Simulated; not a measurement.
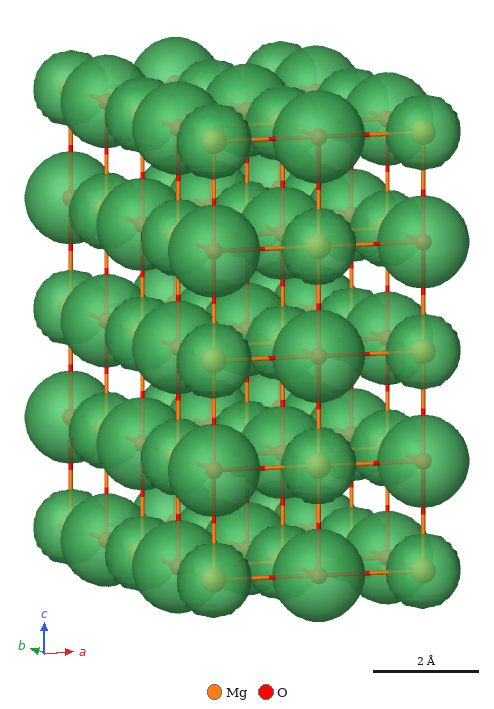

The picture shows: MgO. Isosurface of the valence pseudo-density at 0.6 e/Å³ (green), seen at an oblique angle. Sticks mark near contacts.

Space group Fm-3m.

Computed with an electronic-structure code, DFT PBEsol, scalar-relativistic, plane waves, PAW.

In a PAW calculation such maps are meaningful between the atoms, not at the nuclei.

What does this surface tell about the bonding?

Answer. At this value the density breaks into separate islands; it holds about 80 % of the electrons treated as valence (semicore included). It bridges none of the near contacts. It is pinched off along the sampled Mg–O (2.11 Å) contacts. On the grid the lowest density along these lines, outside the cores, is 0.28 e/Å³ (Mg–O, 2.11 Å).

Run time: a run of the PBEsol single point behind this took 3.9 s of wall time on 2 threads of Intel Xeon at 2.5 GHz (Skylake/Cascade Lake). Shared host; development build.
